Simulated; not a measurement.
**Energy of SnSe along a strain of the cell**

System: SnSe (Pmmn, 4 atoms in the cell).
Method: DFT LDA, scalar-relativistic, plane waves, PAW, no spin polarisation.

The 6 runs differ only in the geometry, by a strain of the cell at fixed fractional positions. Against run 3, the strain is εxx = −0.88 η and εyy = η. The structure derives from a Materials Project entry.

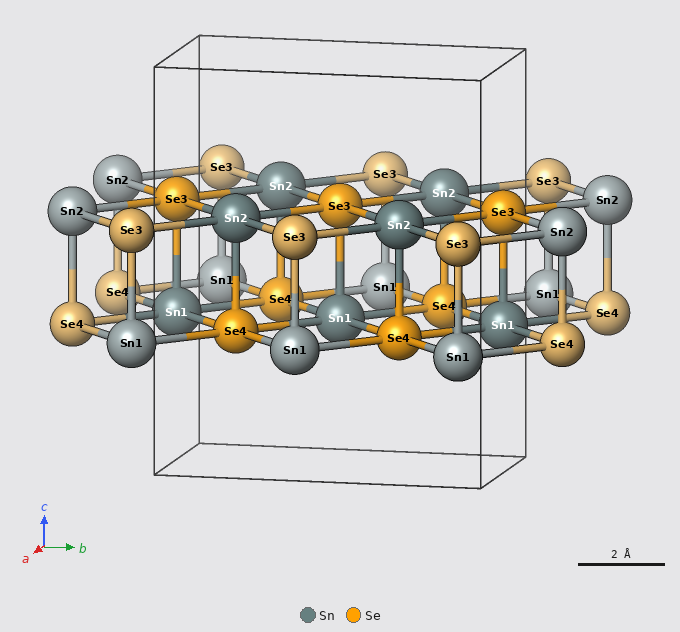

Figure 1. The structure of run 3 (ball-and-stick view of the 1 × 2 repeat of the cell, with the vacuum cut short, seen slightly off an axis; neighbours outside the cell are drawn fainter; atoms are numbered from 1 in the order of the input).

## Input of run 3
```yaml
crystal:
  lattice:
    - [4.4517676215, 0.0, 0.0]
    - [0.0, 3.9280302543, 0.0]
    - [0.0, 0.0, 10.9796229414]
  atoms:
    - { symbol: Sn, position: [0.5, 0.0, 0.3781633338] }
    - { symbol: Sn, position: [0.0, 0.5, 0.6218366662] }
    - { symbol: Se, position: [0.5, 0.0, 0.6217782129] }
    - { symbol: Se, position: [0.0, 0.5, 0.3782217871] }
basis:
  ecutwfc: 420
kpoints:
  mp_grid: { grid: [6, 6, 4] }
hamiltonian:
  xc: lda
scf:
  occupations: { method: gaussian, width: 0.05 }
output:
  forces: true
  stress: true
  eigenvalues: true
```

Command:
```bash
dft run input.yaml --threads 1 --pin off --max-ram 2560MiB --backend cpu --events-out ev --progress --plain --runs-dir out
```

Lattice vectors (Å) and fractional positions of run 3:
```
   4.451768    0.000000    0.000000
   0.000000    3.928030    0.000000
   0.000000    0.000000   10.979623
Sn  0.500000  0.000000  0.378163
Sn  0.000000  0.500000  0.621837
Se  0.500000  0.000000  0.621778
Se  0.000000  0.500000  0.378222
```

Run 2 differs from it as follows:
```diff
-    - [4.4517676215, 0.0, 0.0]
-    - [0.0, 3.9280302543, 0.0]
+    - [4.5041413582, 0.0, 0.0]
+    - [0.0, 3.8756565176, 0.0]
```

## Results, with one run withheld

```csv
run,strain parameter η (%),"free energy per atom, from the lowest run given (meV)",pressure (GPa),gap on the mesh (eV)
1,−2.6667,45.46,−0.05,0.29
2,−1.3333,?,?,?
3,0.0000,22.58,−0.03,0.63
4,4.0000,2.81,0.00,1.17
5,5.3333,0.00,0.00,1.33
6,17.3333,59.98,−0.06,0.14
```

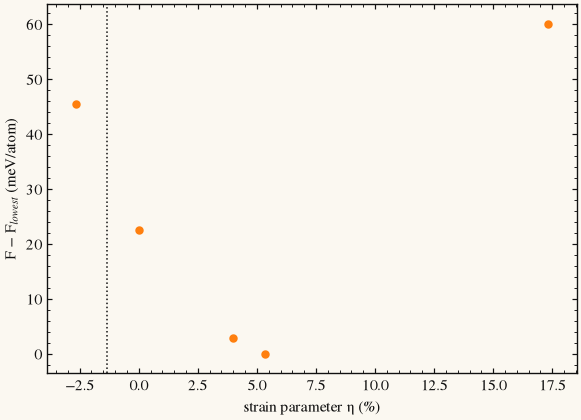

Figure 2. Free energy per atom of the runs given; the dotted line marks run 2.

Estimate the energy of run 2 from the others.

A cubic polynomial in the coordinate, fitted to the 5 runs given, misses them by at most 0.02 meV per atom. With x = η − 4.8000, it reads F = 0.89535 − 1.9324 x + 0.53668 x² − 0.00050753 x³ (meV per atom). At run 2 it gives 33.05 meV per atom, and the run itself gives 33.02. The fit has its minimum at η = 6.6049 %. The gap on the mesh lies between 0.14 eV (run 6) and 1.33 eV (run 5); run 2 has 0.46 eV. These are gaps of this functional on this mesh, which can miss the band edges; they aren't the measured gap.

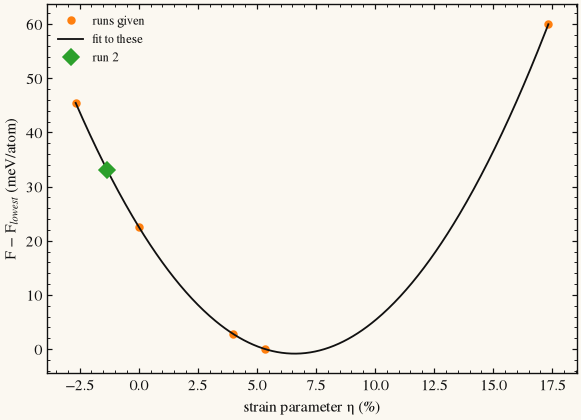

Figure 3. The fit and the withheld run.

## Output, shortened to warnings, some set-up lines, iterations and results (run 2)
```
Basis set: ecut = 420 eV, 3755 PW (Γ)
Symmetry: 8 space group operations
k-points: 48 of 144
Initial density: superposition of atomic densities (neutral atoms: chi_scale 0, normalization atom), corrected by the library's trained network
[...]
SCF iter   1: F=—  HF=-22526.676779 eV  |F-HF|=—  |Δ(HF+E_count)|=         —  Δρ=4.30e-3  dr2=3.34e-2  ethr=1.77e-3  ⟨swp⟩=7.0  Hψ=7273  notcnv=0  defer=1
SCF iter   2: F=—  HF=-22526.664199 eV  |F-HF|=—  |Δ(HF+E_count)|=   1.26e-2  Δρ=1.92e-3  dr2=4.85e-3  ethr=5.56e-5  ⟨swp⟩=2.5  Hψ=2991  notcnv=0  defer=77
SCF iter   3: F=—  HF=-22526.662826 eV  |F-HF|=—  |Δ(HF+E_count)|=   1.37e-3  Δρ=4.17e-4  dr2=6.01e-4  ethr=8.09e-6  ⟨swp⟩=2.0  Hψ=2667  notcnv=0  defer=77
SCF iter   4: F=—  HF=-22526.662661 eV  |F-HF|=—  |Δ(HF+E_count)|=   1.65e-4  Δρ=1.29e-4  dr2=3.93e-5  ethr=1.00e-6  ⟨swp⟩=2.0  Hψ=3044  notcnv=0  defer=77
SCF iter   5: F=—  HF=-22526.662660 eV  |F-HF|=—  |Δ(HF+E_count)|=   1.09e-6  Δρ=2.96e-5  dr2=2.36e-6  ethr=6.56e-8  ⟨swp⟩=2.7  Hψ=3101  notcnv=0  defer=77
SCF iter   6: F=—  HF=-22526.662660 eV  |F-HF|=—  |Δ(HF+E_count)|=   3.56e-7  Δρ=1.33e-5  dr2=3.73e-7  ethr=3.93e-9  ⟨swp⟩=2.0  Hψ=3090  notcnv=0  defer=77
SCF iter   7: F=-22526.662660 eV  HF=-22526.662660 eV  |F-HF|=3.55e-9  |Δ(HF+E_count)|=   1.38e-8  Δρ=4.42e-6  dr2=2.84e-8  ethr=1.67e-10  ⟨swp⟩=9.9  Hψ=8035  notcnv=0
SCF 1 converged in 7 iterations: F = -22526.662660 eV  dr2 = 2.84e-8
SCF converged after 7 iterations
Free energy (F): -22526.662660 eV
Harris-Foulkes:  -22526.662660 eV  (|F-HF|=3.55e-9)
Internal energy: -22526.662660 eV  (E = F + TS)
E sigma→0 (E₀):  -22526.662660 eV
Fermi energy:    3.300753 eV
--- Per-component energies (eV) ---
  E_band       = -1308.988856
  E_kinetic    = 612.587606
  E_local      = -16768.012423  (includes V_loc(G=0)·N_el)
  E_nonlocal   = -1235.195112
  E_hartree    = 8375.148521
  E_xc         = -966.854257
  E_vxc        = -395.665169  (∫ρ·V_xc dr)
  E_paw        = -11637.365877  (= ΣΔE_a)
  E_vpaw       = -272.991103  (= ΣTr[D̂ρ^β])
  E_aug_tail   = -0.001219  (compensation charges beyond the density's cutoff)
  E_ewald      = -912.254420
  E_core_change = 5.284521  (= ΣΔE_core)
  E_smearing   = -0.000000  (= −TS)
  E_closure    = 0.000000  (closes the sum)
  Σ components = -22526.662660   (vs F -22526.662660, Δ=0.00e0)
--- Forces (eV/Å), atoms counted from 1 ---
  atom   1  Sn     0.00000000     0.00000000     0.05715518
  atom   2  Sn     0.00000000     0.00000000    -0.05715518
  atom   3  Se     0.00000000     0.00000000    -0.06861779
  atom   4  Se     0.00000000     0.00000000     0.06861779
  max |Σ_I F_I| component: 1.39e-17 eV/Å
--- Stress (GPa, compression-positive) ---
       -1.437432       0.000000       0.000000
        0.000000       1.591291       0.000000
        0.000000       0.000000      -0.283560
  P = ⅓ Tr σ = -0.0432 GPa (-0.432 kbar)
```

Timing: 6 timed runs behind this (LDA single point; inputs of 4 atoms) needed 18 to 21 s of wall time each (median 20 s), on one thread of Intel Xeon Platinum 8259CL (Skylake/Cascade Lake). The hosts were shared, and the program was a development build.
